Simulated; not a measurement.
Run report: Hf$_{2}$Au, geometry relaxation (part 1 of 2)

- system: Hf$_{2}$Au (3 atoms in the cell)
- method: DFT PBEsol, scalar-relativistic, plane waves, PAW, no spin polarisation

The structure derives from an entry of the Crystallography Open Database.

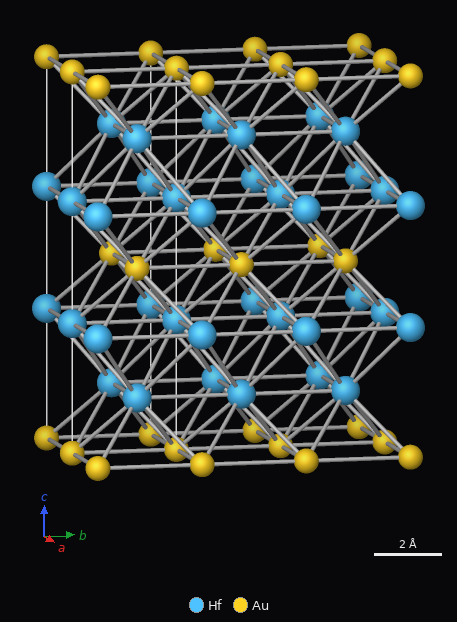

Figure 1. The structure as given in the input (ball-and-stick view of the cell 2 times as large as that of the calculation, set on its symmetry axes, repeated 2 × 3 × 1, seen slightly off an axis). An atom can appear more than once, as a periodic image. Near neighbours in the periodic cell (some may lie outside the picture): Hf has 4 Au at 2.95 Å and 8 Hf at 3.11 to 3.24 Å; Au has 4 Au at 3.24 Å and 8 Hf at 2.95 Å.

Input file
```yaml
crystal:
  lattice:
    - [-1.6208169829, 1.6208169829, 5.8221287131]
    - [1.6208169829, -1.6208169829, 5.8221287131]
    - [1.6208169829, 1.6208169829, -5.8221287131]
  atoms:
    - { symbol: Hf, position: [0.34, 0.34, 0.0] }
    - { symbol: Hf, position: [0.66, 0.66, 0.0] }
    - { symbol: Au, position: [0.0, 0.0, 0.0] }
basis:
  ecutwfc: 420
  ecutrho_ratio: 4
kpoints:
  mp_grid: { grid: [14, 14, 14] }
hamiltonian:
  xc: pbesol
scf:
  occupations: { method: gaussian, width: 0.05 }
output:
  forces: true
  stress: true
  eigenvalues: true
relax:
  f_tol: 0.01
  max_steps: 60
  cell: { stress_tol: 0.04 }
```

Run on 8 threads of Arm Neoverse V1, 24 GiB of memory available, shared host.

Launched with:
```bash
dft run input.yaml --threads 8 --pin off --max-ram 15360MiB --backend cpu --events-out ev --progress --plain --runs-dir out
```

Log
```
basis.fft_grid_basis auto: the FFT boxes are laid along the combinations [[1, 0, 1], [0, 1, 1], [0, 0, 1]] of the cell's own vectors, 3.242, 3.242 and 6.257 Å long. The dense box has 24×24×45 points. Along the cell's own vectors, as sized, it would have 45×45×45, 3.52 times as many. Of the 16 symmetry operations that the crystal satisfies within crystal.symmetry.tolerance (time reversal apart; of a slab, those that keep its plane) the dense box along the cell's own vectors carries 16, and the one as laid loses 12 of those. basis.fft_grid_basis: typed keeps the cell's own vectors: state it where this run's energies or levels are differenced outside the engine with another run's, or held beside a run that keeps those vectors.
Engine: dft, aarch64-unknown-linux-gnu
Pseudopotentials: kind: paw
Pseudopotential: Hf, paw, valence charge 26, recommended cutoff 420 eV (normal), Hf.paw
Pseudopotential: Au, paw, valence charge 19, recommended cutoff 420 eV (normal), Au.paw
Functional definition: PBEsol
  exchange = pbesol_x
  correlation = pbesol_c
Crystal: 3 atoms, lattice volume = 61.180 Å³
Basis set: ecut = 420 eV, 1215 PW (Γ), FFT grids on a1+a3, a2+a3, a3, exchange–correlation on 48×48×90 points (8 copies of the dense FFT grid, shifted against one another)
Bands: 43, of which v1, the nominal top of the filled ones, is band 36 counted from 1 (35 counted from 0)
Symmetry: 16 space group operations
Space group: I4/mmm (ITA 139), of the structure as read, at distance tolerance 3.9e-5 Å
k-points: 244 of 2744
Non-local potential: Hf, projectors of the file, l = 0: 3, l = 1: 2, l = 2: 2, l = 3: 3
Non-local potential: Au, projectors of the file, l = 0: 3, l = 1: 2, l = 2: 2, l = 3: 1
PAW form: soft (Blöchl's): semilocal exchange-correlation on the pseudo side does not see the compensation charge
PAW frozen core: Hf, regenerated for the run's functional, and the local potential with it (the file was generated under x = pbe(κ = 0.804, μ = 0.2195149727645171), c = pbe(β = 0.06672455060314922))
PAW frozen core: Au, regenerated for the run's functional, and the local potential with it (the file was generated under x = pbe(κ = 0.804, μ = 0.2195149727645171), c = pbe(β = 0.06672455060314922))
PAW one-centre angular grid: Hf, 590 points (default); XC on 64 Gauss nodes
PAW one-centre angular grid: Au, 590 points (default); XC on 64 Gauss nodes
Initial density: superposition of atomic densities (neutral atoms: chi_scale 0, normalization atom), corrected by the library's trained network
Initial wavefunctions: pseudopotential atomic-orbital guess
Functional: x = pbesol(κ = 0.804, μ = 0.12345679012345678), c = pbesol(β = 0.046)
SCF iter   1: F=—  HF=-44204.468957 eV  |F-HF|=—  |Δ(HF+E_count)|=         —  Δρ=5.49e-3  dr2=1.84e-2  ethr=1.77e-3  ⟨swp⟩=5.6  Hψ=32760  notcnv=0  defer=62
preconditioner: auto → Kerker (q_TF=auto, 2.797 Å⁻¹)  [metal: Δε(μ)=0.004 eV  Ē_g=16.081 eV  σ=0.050 eV  W_gap=0.05  n_scr=24 (ndim 8)  ℏωp=36.5 eV  f_vac=0.000  D(μ)=1.57/eV (n_scr^D=10)]
SCF iter   2: F=—  HF=-44204.467212 eV  |F-HF|=—  |Δ(HF+E_count)|=   1.74e-3  Δρ=2.40e-3  dr2=2.12e-3  ethr=2.59e-5  ⟨swp⟩=2.0  Hψ=14781  notcnv=0  defer=88
SCF iter   3: F=—  HF=-44204.467375 eV  |F-HF|=—  |Δ(HF+E_count)|=   1.63e-4  Δρ=8.81e-4  dr2=2.17e-4  ethr=2.98e-6  ⟨swp⟩=2.0  Hψ=11638  notcnv=0  defer=88
SCF iter   4: F=—  HF=-44204.467499 eV  |F-HF|=—  |Δ(HF+E_count)|=   1.24e-4  Δρ=2.39e-4  dr2=2.18e-5  ethr=3.05e-7  ⟨swp⟩=2.0  Hψ=18520  notcnv=0  defer=88
SCF iter   5: F=—  HF=-44204.467452 eV  |F-HF|=—  |Δ(HF+E_count)|=   4.68e-5  Δρ=1.03e-4  dr2=4.22e-6  ethr=3.07e-8  ⟨swp⟩=2.7  Hψ=19062  notcnv=0  defer=88
SCF iter   6: F=—  HF=-44204.467449 eV  |F-HF|=—  |Δ(HF+E_count)|=   3.09e-6  Δρ=2.45e-5  dr2=4.71e-7  ethr=5.95e-9  ⟨swp⟩=2.0  Hψ=18477  notcnv=0  defer=88
SCF iter   7: F=-44204.467449 eV  HF=-44204.467449 eV  |F-HF|=2.43e-8  |Δ(HF+E_count)|=   2.90e-7  Δρ=6.26e-6  dr2=3.04e-8  ethr=1.41e-10  ⟨swp⟩=8.5  Hψ=48138  notcnv=0
SCF 1 converged in 7 iterations: F = -44204.467449 eV  dr2 = 3.04e-8
  greatest PAW one-centre occupation: 1.001 electrons in one spin orbital (limit 2), on the Au atom at site 2 (counted from 0), in its partial waves of l = 0
relax step   1: F+E_penalty+E_count = -44204.46744883 eV  Δ(F+E_penalty+E_count) = +0.000e0 eV  max|allowed force component| = 3.821e-1 eV/Å  Δτ_max = 0.0000 Å  P = -3.782 GPa  Ω = 61.180 Å³  (7 SCF iters, dr2 threshold 1.00e-7 eV, accepted)
Crystal: 3 atoms, lattice volume = 55.519 Å³
Basis set: ecut = 420 eV, 1111 PW (Γ), FFT grids on a1+a3, a2+a3, a3, exchange–correlation on 48×48×90 points (8 copies of the dense FFT grid, shifted against one another)
Initial density: handed on by an earlier stage of this run
Initial wavefunctions: those handed on with the density
SCF iter   1: F=—  HF=-44204.978664 eV  |F-HF|=—  |Δ(HF+E_count)|=         —  Δρ=4.22e-2  dr2=4.58e0  ethr=3.10e-3  ⟨swp⟩=5.1  Hψ=33593  notcnv=0  defer=8
preconditioner: auto → Kerker (q_TF=auto, 2.842 Å⁻¹)  [metal: Δε(μ)=0.038 eV  Ē_g=16.321 eV  σ=0.050 eV  W_gap=0.41  n_scr=24 (ndim 8)  ℏωp=38.3 eV  f_vac=0.000  D(μ)=0.90/eV (n_scr^D=2)]
SCF iter   2: F=—  HF=-44204.466096 eV  |F-HF|=—  |Δ(HF+E_count)|=   5.13e-1  Δρ=1.96e-2  dr2=1.31e0  ethr=3.10e-3  ⟨swp⟩=2.0  Hψ=13630  notcnv=0  defer=638
SCF iter   3: F=—  HF=-44204.255102 eV  |F-HF|=—  |Δ(HF+E_count)|=   2.11e-1  Δρ=8.82e-3  dr2=2.55e-1  ethr=1.85e-3  ⟨swp⟩=2.0  Hψ=12177  notcnv=0  defer=639
SCF iter   4: F=—  HF=-44204.209362 eV  |F-HF|=—  |Δ(HF+E_count)|=   4.57e-2  Δρ=4.46e-3  dr2=2.13e-2  ethr=3.60e-4  ⟨swp⟩=2.9  Hψ=19588  notcnv=0  defer=638
SCF iter   5: F=—  HF=-44204.196746 eV  |F-HF|=—  |Δ(HF+E_count)|=   1.26e-2  Δρ=2.00e-3  dr2=2.71e-3  ethr=3.00e-5  ⟨swp⟩=2.0  Hψ=17864  notcnv=0  defer=642
SCF iter   6: F=—  HF=-44204.195938 eV  |F-HF|=—  |Δ(HF+E_count)|=   8.08e-4  Δρ=5.23e-4  dr2=2.39e-4  ethr=3.81e-6  ⟨swp⟩=2.0  Hψ=18465  notcnv=0  defer=642
SCF iter   7: F=—  HF=-44204.195875 eV  |F-HF|=—  |Δ(HF+E_count)|=   6.30e-5  Δρ=1.29e-4  dr2=1.36e-5  ethr=3.37e-7  ⟨swp⟩=2.0  Hψ=18274  notcnv=0  defer=642
SCF iter   8: F=—  HF=-44204.195866 eV  |F-HF|=—  |Δ(HF+E_count)|=   9.05e-6  Δρ=3.80e-5  dr2=1.08e-6  ethr=1.92e-8  ⟨swp⟩=2.0  Hψ=18367  notcnv=0  defer=642
SCF iter   9: F=-44204.195866 eV  HF=-44204.195866 eV  |F-HF|=1.00e-7  |Δ(HF+E_count)|=   1.44e-7  Δρ=1.14e-5  dr2=7.59e-8  ethr=4.23e-10  ⟨swp⟩=11.2  Hψ=55410  notcnv=0
SCF 2 converged in 9 iterations: F = -44204.195866 eV  dr2 = 7.59e-8
relax step   2: F+E_penalty+E_count = -44204.19586578 eV  Δ(F+E_penalty+E_count) = +2.716e-1 eV  max|allowed force component| = 2.013e0 eV/Å  Δτ_max = 0.1121 Å  P = +12.146 GPa  Ω = 55.519 Å³  energy of the carried Pulay correction = +1.655e-3 eV  (9 SCF iters, dr2 threshold 3.00e-7 eV, rejected (line search))
Crystal: 3 atoms, lattice volume = 59.515 Å³
Basis set: ecut = 420 eV, 1175 PW (Γ), FFT grids on a1+a3, a2+a3, a3, exchange–correlation on 48×48×90 points (8 copies of the dense FFT grid, shifted against one another)
SCF iter   1: F=—  HF=-44205.032253 eV  |F-HF|=—  |Δ(HF+E_count)|=         —  Δρ=3.00e-2  dr2=2.92e0  ethr=3.10e-3  ⟨swp⟩=4.9  Hψ=33152  notcnv=0  defer=24
preconditioner: auto → Kerker (q_TF=auto, 2.810 Å⁻¹)  [metal: Δε(μ)=0.002 eV  Ē_g=16.179 eV  σ=0.050 eV  W_gap=0.02  n_scr=24 (ndim 8)  ℏωp=37.0 eV  f_vac=0.000  D(μ)=2.28/eV (n_scr^D=20)]
SCF iter   2: F=—  HF=-44204.708462 eV  |F-HF|=—  |Δ(HF+E_count)|=   3.24e-1  Δρ=1.66e-2  dr2=1.09e0  ethr=3.10e-3  ⟨swp⟩=2.0  Hψ=13636  notcnv=0  defer=626
SCF iter   3: F=—  HF=-44204.521176 eV  |F-HF|=—  |Δ(HF+E_count)|=   1.87e-1  Δρ=5.22e-3  dr2=8.00e-2  ethr=1.53e-3  ⟨swp⟩=2.2  Hψ=12120  notcnv=0  defer=626
SCF iter   4: F=—  HF=-44204.504420 eV  |F-HF|=—  |Δ(HF+E_count)|=   1.68e-2  Δρ=3.38e-3  dr2=1.06e-2  ethr=1.13e-4  ⟨swp⟩=2.0  Hψ=19965  notcnv=0  defer=628
SCF iter   5: F=—  HF=-44204.496222 eV  |F-HF|=—  |Δ(HF+E_count)|=   8.20e-3  Δρ=1.34e-3  dr2=1.45e-3  ethr=1.49e-5  ⟨swp⟩=2.0  Hψ=17268  notcnv=0  defer=628
SCF iter   6: F=—  HF=-44204.495805 eV  |F-HF|=—  |Δ(HF+E_count)|=   4.17e-4  Δρ=3.05e-4  dr2=7.25e-5  ethr=2.04e-6  ⟨swp⟩=2.0  Hψ=18519  notcnv=0  defer=628
SCF iter   7: F=—  HF=-44204.495788 eV  |F-HF|=—  |Δ(HF+E_count)|=   1.70e-5  Δρ=8.96e-5  dr2=8.05e-6  ethr=1.02e-7  ⟨swp⟩=2.0  Hψ=18238  notcnv=0  defer=628
SCF iter   8: F=—  HF=-44204.495788 eV  |F-HF|=—  |Δ(HF+E_count)|=   4.16e-7  Δρ=3.23e-5  dr2=8.05e-7  ethr=1.13e-8  ⟨swp⟩=2.0  Hψ=18228  notcnv=0  defer=628
SCF iter   9: F=—  HF=-44204.495788 eV  |F-HF|=—  |Δ(HF+E_count)|=   3.29e-7  Δρ=7.45e-6  dr2=3.01e-8  ethr=1.13e-9  ⟨swp⟩=2.0  Hψ=18280  notcnv=0  defer=628
SCF iter  10: F=—  HF=-44204.495788 eV  |F-HF|=—  |Δ(HF+E_count)|=   1.26e-8  Δρ=2.42e-6  dr2=3.12e-9  ethr=4.23e-11  ⟨swp⟩=2.0  Hψ=18291  notcnv=0  defer=628
SCF iter  11: F=—  HF=-44204.495788 eV  |F-HF|=—  |Δ(HF+E_count)|=  6.69e-10  Δρ=5.68e-7  dr2=1.54e-10  ethr=4.39e-12  ⟨swp⟩=2.0  Hψ=15904  notcnv=0  defer=628
SCF iter  12: F=—  HF=-44204.495788 eV  |F-HF|=—  |Δ(HF+E_count)|=  4.37e-11  Δρ=1.76e-7  dr2=1.84e-11  ethr=1.00e-12  ⟨swp⟩=11.7  Hψ=62293  notcnv=0
SCF iter  13: F=-44204.495788 eV  HF=-44204.495788 eV  |F-HF|=1.46e-11  |Δ(HF+E_count)|=  1.46e-11  Δρ=5.24e-8  dr2=2.16e-12  ethr=1.00e-12  ⟨swp⟩=5.6  Hψ=47144  notcnv=0
SCF 3 converged in 13 iterations: F = -44204.495788 eV  dr2 = 2.16e-12
relax step   3: F+E_penalty+E_count = -44204.49578832 eV  Δ(F+E_penalty+E_count) = -2.834e-2 eV  max|allowed force component| = 1.667e-1 eV/Å  Δτ_max = 0.0138 Å  P = -0.023 GPa  Ω = 59.515 Å³  energy of the carried Pulay correction = +4.708e-4 eV  (13 SCF iters, accepted)
Crystal: 3 atoms, lattice volume = 59.496 Å³
Basis set: ecut = 420 eV, 1135 PW (Γ), FFT grids on a1+a3, a2+a3, a3, exchange–correlation on 48×48×90 points (8 copies of the dense FFT grid, shifted against one another)
iter 1 solved again at ethr=8.36e-6 eV; its pass at ethr=3.10e-3 eV (dr2=5.93e-3 eV) is discarded
SCF iter   1: F=—  HF=-44204.498688 eV  |F-HF|=—  |Δ(HF+E_count)|=         —  Δρ=1.55e-3  dr2=5.71e-3  ethr=8.36e-6  ⟨swp⟩=1.6  Hψ=34622  notcnv=0
preconditioner: auto → Kerker (q_TF=auto, 2.810 Å⁻¹)  [metal: Δε(μ)=0.013 eV  Ē_g=16.152 eV  σ=0.050 eV  W_gap=0.15  n_scr=24 (ndim 8)  ℏωp=37.0 eV  f_vac=0.000  D(μ)=1.46/eV (n_scr^D=10)]
SCF iter   2: F=—  HF=-44204.498044 eV  |F-HF|=—  |Δ(HF+E_count)|=   6.44e-4  Δρ=9.21e-4  dr2=2.55e-3  ethr=8.04e-6  ⟨swp⟩=1.0  Hψ=10492  notcnv=0
SCF iter   3: F=—  HF=-44204.497531 eV  |F-HF|=—  |Δ(HF+E_count)|=   5.14e-4  Δρ=2.35e-4  dr2=1.06e-4  ethr=3.60e-6  ⟨swp⟩=2.0  Hψ=13247  notcnv=0
SCF iter   4: F=—  HF=-44204.497507 eV  |F-HF|=—  |Δ(HF+E_count)|=   2.33e-5  Δρ=1.65e-4  dr2=1.71e-5  ethr=1.49e-7  ⟨swp⟩=2.0  Hψ=18905  notcnv=0
SCF iter   5: F=—  HF=-44204.497488 eV  |F-HF|=—  |Δ(HF+E_count)|=   1.99e-5  Δρ=5.21e-5  dr2=2.02e-6  ethr=2.40e-8  ⟨swp⟩=2.0  Hψ=18901  notcnv=0
SCF iter   6: F=-44204.497487 eV  HF=-44204.497487 eV  |F-HF|=1.52e-7  |Δ(HF+E_count)|=   3.54e-7  Δρ=1.72e-5  dr2=2.56e-7  ethr=4.23e-10  ⟨swp⟩=6.8  Hψ=47376  notcnv=0
SCF 4 converged in 6 iterations: F = -44204.497487 eV  dr2 = 2.56e-7
relax step   4: F+E_penalty+E_count = -44204.49748700 eV  Δ(F+E_penalty+E_count) = -1.699e-3 eV  max|allowed force component| = 1.489e-2 eV/Å  Δτ_max = 0.0103 Å  P = +0.007 GPa  Ω = 59.496 Å³  energy of the carried Pulay correction = +4.761e-4 eV  (6 SCF iters, dr2 threshold 3.00e-7 eV, accepted)
Crystal: 3 atoms, lattice volume = 59.499 Å³
iter 1 solved again at ethr=6.13e-8 eV; its pass at ethr=3.10e-3 eV (dr2=4.36e-5 eV) is discarded
SCF iter   1: F=—  HF=-44204.497576 eV  |F-HF|=—  |Δ(HF+E_count)|=         —  Δρ=1.88e-4  dr2=2.93e-5  ethr=6.13e-8  ⟨swp⟩=2.6  Hψ=43043  notcnv=0
preconditioner: auto → Kerker (q_TF=auto, 2.810 Å⁻¹)  [metal: Δε(μ)=0.014 eV  Ē_g=16.151 eV  σ=0.050 eV  W_gap=0.16  n_scr=24 (ndim 8)  ℏωp=37.0 eV  f_vac=0.000  D(μ)=1.47/eV (n_scr^D=10)]
SCF iter   2: F=—  HF=-44204.497566 eV  |F-HF|=—  |Δ(HF+E_count)|=   9.55e-6  Δρ=1.10e-4  dr2=9.97e-6  ethr=4.12e-8  ⟨swp⟩=1.1  Hψ=10522  notcnv=0
SCF iter   3: F=—  HF=-44204.497564 eV  |F-HF|=—  |Δ(HF+E_count)|=   2.75e-6  Δρ=2.23e-5  dr2=7.09e-7  ethr=1.40e-8  ⟨swp⟩=3.0  Hψ=18713  notcnv=0
SCF iter   4: F=—  HF=-44204.497563 eV  |F-HF|=—  |Δ(HF+E_count)|=   2.40e-7  Δρ=1.21e-5  dr2=8.72e-8  ethr=9.98e-10  ⟨swp⟩=2.0  Hψ=18903  notcnv=0
SCF iter   5: F=-44204.497563 eV  HF=-44204.497563 eV  |F-HF|=1.08e-8  |Δ(HF+E_count)|=   4.60e-8  Δρ=5.95e-6  dr2=1.72e-8  ethr=7.52e-11  ⟨swp⟩=4.9  Hψ=40011  notcnv=0
SCF 5 converged in 5 iterations: F = -44204.497563 eV  dr2 = 1.72e-8
relax step   5: F+E_penalty+E_count = -44204.49756341 eV  Δ(F+E_penalty+E_count) = -7.641e-5 eV  max|allowed force component| = 2.934e-3 eV/Å  Δτ_max = 0.0005 Å  P = +0.005 GPa  Ω = 59.499 Å³  energy of the carried Pulay correction = +4.755e-4 eV  (5 SCF iters, dr2 threshold 5.34e-8 eV, accepted)
Crystal: 3 atoms, lattice volume = 59.501 Å³
iter 1 solved again at ethr=1.25e-8 eV; its pass at ethr=3.10e-3 eV (dr2=8.89e-6 eV) is discarded
```

Timing: the PBEsol cell relaxation behind this (3 atoms in its input) took 36 s of wall time on 8 threads of Arm Neoverse V1. The machine was shared with other jobs. The program was a development build.
